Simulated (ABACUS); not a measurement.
**Electronic-structure run, with input and output: Mg$_{3}$Sb$_{2}$ (part 1 of 2)**

Mg$_{3}$Sb$_{2}$ (P-3m1, 5 atoms in the cell), computed with Kohn-Sham DFT of a periodic cell, LDA, PseudoDojo NC SR 0.4.1 LDA standard, no spin polarisation (ABACUS 3.10.1).

The structure derives from an entry of the Crystallography Open Database. It belongs to a series of runs on one base structure; here: bands on the converged density.

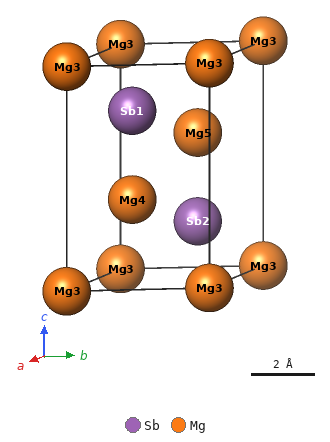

Figure 1. The structure (spheres-only view of the cell of the calculation, seen slightly off an axis; atoms are numbered from 1 in the order of the input). An atom can appear more than once, as a periodic image.

Input:
```
INPUT_PARAMETERS
suffix              Mg3Sb2
calculation         nscf
basis_type          pw
pseudo_dir          ./
symmetry            -1
dft_functional      pz
ecutwfc             84.0
pseudo_rcut         7
nspin               1
nbands              42
ks_solver           dav
smearing_method     fd
smearing_sigma      0.00367493
scf_thr             1e-08
scf_nmax            100
mixing_type         broyden
mixing_beta         0.7
init_chg            file
pw_diag_thr         1e-07
out_band            1
kpar                4
```

File STRU:
```
ATOMIC_SPECIES
Sb 121.7600 Sb.upf
Mg 24.3050 Mg.upf

LATTICE_CONSTANT
1.8897261246

LATTICE_VECTORS
4.5820000000 0.0000000000 0.0000000000
-2.2910000000 3.9681284001 0.0000000000
0.0000000000 0.0000000000 7.2440000000

ATOMIC_POSITIONS
Direct

Sb
0.0
2
0.6666666667 0.3333333333 0.7650000000 1 1 1
0.3333333333 0.6666666667 0.2350000000 1 1 1

Mg
0.0
3
0.0000000000 0.0000000000 0.0000000000 1 1 1
0.6666666667 0.3333333333 0.3700000000 1 1 1
0.3333333333 0.6666666667 0.6300000000 1 1 1
```

File KPT:
```
K_POINTS
12
Line
0.00000000 0.00000000 0.00000000 6 // G
0.50000000 0.00000000 0.00000000 6 // M
0.33333333 0.33333333 0.00000000 6 // K
0.00000000 0.00000000 0.00000000 6 // G
0.00000000 0.00000000 0.50000000 6 // A
0.50000000 0.00000000 0.50000000 6 // L
0.33333333 0.33333333 0.50000000 6 // H
0.00000000 0.00000000 0.50000000 1 // A
0.50000000 0.00000000 0.50000000 6 // L
0.50000000 0.00000000 0.00000000 1 // M
0.33333333 0.33333333 0.00000000 6 // K
0.33333333 0.33333333 0.50000000 1 // H
```

Machine: 4 threads of Intel Xeon (Granite Rapids), 96 GiB of memory available, shared host.

Run as:
```bash
OMP_NUM_THREADS=1 mpirun -np 4 abacus > log
```

The program's output:
```
ABACUS v3.10.1

               Atomic-orbital Based Ab-initio Computation at UStc

 ------------------------------------------------------------------------------------

 READING GENERAL INFORMATION
                           global_out_dir = OUT.Mg3Sb2/
                           global_in_card = INPUT
                               pseudo_dir = ./
                              orbital_dir =
                                    DSIZE = 4
                                    GSIZE = 1

 READING UNITCELL INFORMATION
                                    ntype = 2
                  lattice constant (Bohr) = 1.88973
              lattice constant (Angstrom) = 1

 READING ATOM TYPE 1
                               atom label = Sb
                      L=0, number of zeta = 1
                      L=1, number of zeta = 1
                      L=2, number of zeta = 1
             number of atom for this type = 2

 READING ATOM TYPE 2
                               atom label = Mg
                      L=0, number of zeta = 1
                      L=1, number of zeta = 1
                      L=2, number of zeta = 1
             number of atom for this type = 3

                        TOTAL ATOM NUMBER = 5
DIRECT COORDINATES
    atom                   x                   y                   z     mag                  vx                  vy                  vz
taud_Sb1            0.6666666667        0.3333333333        0.7650000000  0.0000        0.0000000000        0.0000000000        0.0000000000
taud_Sb2            0.3333333333        0.6666666667        0.2350000000  0.0000        0.0000000000        0.0000000000        0.0000000000
taud_Mg1            0.0000000000        0.0000000000        0.0000000000  0.0000        0.0000000000        0.0000000000        0.0000000000
taud_Mg2            0.6666666667        0.3333333333        0.3700000000  0.0000        0.0000000000        0.0000000000        0.0000000000
taud_Mg3            0.3333333333        0.6666666667        0.6300000000  0.0000        0.0000000000        0.0000000000        0.0000000000

                          Volume (Bohr^3) = 888.824
                             Volume (A^3) = 131.71

 Lattice vectors: (Cartesian coordinate: in unit of a_0)
               +4.582                  +0                  +0
               -2.291            +3.96813                  +0
                   +0                  +0              +7.244
 Reciprocal vectors: (Cartesian coordinate: in unit of 2 pi/a_0)
            +0.218245           +0.126004                  -0
                   -0           +0.252008                  -0
                   +0                  -0           +0.138045
 The esolver type has been set to : ksdft_pw

                PAO radial cut off (Bohr) = 7

 Read in pseudopotential file is Sb.upf
                     pseudopotential type = NC
          exchange-correlation functional = SLAPWNOGXNOGC
                 nonlocal core correction = 1
                        valence electrons = 15
                                     lmax = 2
                           number of zeta = 3
                     number of projectors = 6
                           L of projector = 0
                           L of projector = 0
                           L of projector = 1
                           L of projector = 1
                           L of projector = 2
                           L of projector = 2
 XC functional updated to : pz
          exchange-correlation functional = PZ
                PAO radial cut off (Bohr) = 7

 Read in pseudopotential file is Mg.upf
                     pseudopotential type = NC
          exchange-correlation functional = SLAPWNOGXNOGC
                 nonlocal core correction = 0
                        valence electrons = 10
                                     lmax = 1
                           number of zeta = 3
                     number of projectors = 4
                           L of projector = 0
                           L of projector = 0
                           L of projector = 1
                           L of projector = 1
 XC functional updated to : pz
          exchange-correlation functional = PZ
     initial pseudo atomic orbital number = 33

 SETUP THE ELECTRONS NUMBER
            electron number of element Sb = 15
      total electron number of element Sb = 30
            electron number of element Mg = 10
      total electron number of element Mg = 30
            AUTOSET number of electrons:  = 60
                           occupied bands = 30
                                   NBANDS = 42
                                   NLOCAL = 45

%%%%%%%%%%%%%%%%%%%%%%%%%%%%%%%%%%%%%%%%%%%%%%%%%%%%%%%%%%%%%%%%%%%%%%%%%%%%%%%%%%%%%%%%%%%%%%%%%%%%%%%%%%
 Warning: the number of valence electrons in pseudopotential > 5 for Sb: [Kr] 4d10 5s2 5p3
 Warning: the number of valence electrons in pseudopotential > 2 for Mg: [Ne] 3s2
 Pseudopotentials with additional electrons can yield (more) accurate outcomes, but may be less efficient.
 If you're confident that your chosen pseudopotential is appropriate, you can safely ignore this warning.
%%%%%%%%%%%%%%%%%%%%%%%%%%%%%%%%%%%%%%%%%%%%%%%%%%%%%%%%%%%%%%%%%%%%%%%%%%%%%%%%%%%%%%%%%%%%%%%%%%%%%%%%%%

 SETUP THE PLANE WAVE BASIS
 energy cutoff for charge/potential (unit:Ry) = 336
            fft grid for charge/potential = [ 54, 54, 80 ]
                        fft grid division = [ 1, 1, 1 ]
        big fft grid for charge/potential = [ 54, 54, 80 ]
                                     nbxx = 233280
                                     nrxx = 233280

 SETUP PLANE WAVES FOR CHARGE/POTENTIAL
                    number of plane waves = 92497
                         number of sticks = 1735

 PARALLEL PW FOR CHARGE/POTENTIAL
     PROC   COLUMNS(POT)             PW
        1           1735          92497
 --------------- sum -------------------
        1           1735          92497
                            number of |g| = 4021
                                  max |g| = 30.3911
                                  min |g| = 0

----------- Double Check Mixing Parameters Begin ------------
mixing_type: broyden
mixing_beta: 0.7
mixing_gg0: 1
mixing_gg0_min: 0.1
mixing_ndim: 8
----------- Double Check Mixing Parameters End ------------

 SETUP K-POINTS
                                    nspin = 1
                                   nkstot = 57
K-POINTS DIRECT COORDINATES
 KPOINTS    DIRECT_X    DIRECT_Y    DIRECT_Z  WEIGHT
       1  0.00000000  0.00000000  0.00000000  1.0000
       2  0.08333333  0.00000000  0.00000000  1.0000
       3  0.16666667  0.00000000  0.00000000  1.0000
       4  0.25000000  0.00000000  0.00000000  1.0000
       5  0.33333333  0.00000000  0.00000000  1.0000
       6  0.41666667  0.00000000  0.00000000  1.0000
       7  0.50000000  0.00000000  0.00000000  1.0000
       8  0.47222222  0.05555555  0.00000000  1.0000
       9  0.44444444  0.11111111  0.00000000  1.0000
      10  0.41666666  0.16666666  0.00000000  1.0000
      11  0.38888889  0.22222222  0.00000000  1.0000
      12  0.36111111  0.27777778  0.00000000  1.0000
      13  0.33333333  0.33333333  0.00000000  1.0000
      14  0.27777778  0.27777778  0.00000000  1.0000
      15  0.22222222  0.22222222  0.00000000  1.0000
      16  0.16666666  0.16666666  0.00000000  1.0000
      17  0.11111111  0.11111111  0.00000000  1.0000
      18  0.05555555  0.05555555  0.00000000  1.0000
      19  0.00000000  0.00000000  0.00000000  1.0000
      20  0.00000000  0.00000000  0.08333333  1.0000
      21  0.00000000  0.00000000  0.16666667  1.0000
      22  0.00000000  0.00000000  0.25000000  1.0000
      23  0.00000000  0.00000000  0.33333333  1.0000
      24  0.00000000  0.00000000  0.41666667  1.0000
      25  0.00000000  0.00000000  0.50000000  1.0000
      26  0.08333333  0.00000000  0.50000000  1.0000
      27  0.16666667  0.00000000  0.50000000  1.0000
      28  0.25000000  0.00000000  0.50000000  1.0000
      29  0.33333333  0.00000000  0.50000000  1.0000
      30  0.41666667  0.00000000  0.50000000  1.0000
[... 27 further k points ...]

           k-point number in this process = 15
       minimum distributed K point number = 14

[... K-POINTS CARTESIAN COORDINATES: 15 rows ...]

[... K-POINTS DIRECT COORDINATES: 15 rows ...]

 SETUP PLANE WAVES FOR WAVE FUNCTIONS
     energy cutoff for wavefunc (unit:Ry) = 84
              fft grid for wave functions = [ 54, 54, 80 ]
                    number of plane waves = 13405
                         number of sticks = 475

 PARALLEL PW FOR WAVE FUNCTIONS
     PROC   COLUMNS(POT)             PW
        1            475          13405
 --------------- sum -------------------
        1            475          13405

 SETUP NONLOCAL PSEUDOPOTENTIALS IN PLANE WAVE BASIS
 Sb non-local projectors:
 projector 1 L=0
 projector 2 L=0
 projector 3 L=1
 projector 4 L=1
 projector 5 L=2
 projector 6 L=2
 Mg non-local projectors:
 projector 1 L=0
 projector 2 L=0
 projector 3 L=1
 projector 4 L=1
      TOTAL NUMBER OF NONLOCAL PROJECTORS = 60

 Init Non-Local PseudoPotential table :
 Init Non-Local-Pseudopotential done.

                                     npwx = 11586

 Make real space PAO into reciprocal space.
       max mesh points in Pseudopotential = 701
     dq(describe PAO in reciprocal space) = 0.01
                                    max q = 1104

 number of pseudo atomic orbitals for Sb is 3
WARNING: norm of atomic wavefunction # 2 of atomic type Sb is 0.999937, renormalized
WARNING: norm of atomic wavefunction # 3 of atomic type Sb is 0.997174, renormalized

 number of pseudo atomic orbitals for Mg is 3
WARNING: norm of atomic wavefunction # 3 of atomic type Mg is 0.994588, renormalized

 -------------------------------------------
 NONSELF-CONSISTENT
 -------------------------------------------
                                 init_chg = file
 try to read charge from file
 Read in the charge density: OUT.Mg3Sb2//Mg3Sb2-CHARGE-DENSITY.restart

 PW ALGORITHM --------------- ION=   1  ELEC=   1--------------------------------

 k(1/57) Iter steps (avg)=12 threshold=1e-07

 k(2/57) Iter steps (avg)=12 threshold=1e-07
 k(3/57) Iter steps (avg)=13 threshold=1e-07

 k(4/57) Iter steps (avg)=41 threshold=1e-07
 k(5/57) Iter steps (avg)=11 threshold=1e-07
 k(6/57) Iter steps (avg)=13 threshold=1e-07
 k(7/57) Iter steps (avg)=16 threshold=1e-07
 k(8/57) Iter steps (avg)=18 threshold=1e-07
 k(9/57) Iter steps (avg)=12 threshold=1e-07
 k(10/57) Iter steps (avg)=12 threshold=1e-07
 k(11/57) Iter steps (avg)=15 threshold=1e-07
 k(12/57) Iter steps (avg)=14 threshold=1e-07
 k(13/57) Iter steps (avg)=12 threshold=1e-07
 k(14/57) Iter steps (avg)=13 threshold=1e-07
 k(15/57) Iter steps (avg)=18 threshold=1e-07
[... levels at 15 k points of this process ...]

 Density error is 0.00000000000
                          Error Threshold = 1.00000000000e-07
----------------------------------------------------------
     Energy           Rydberg                 eV
```
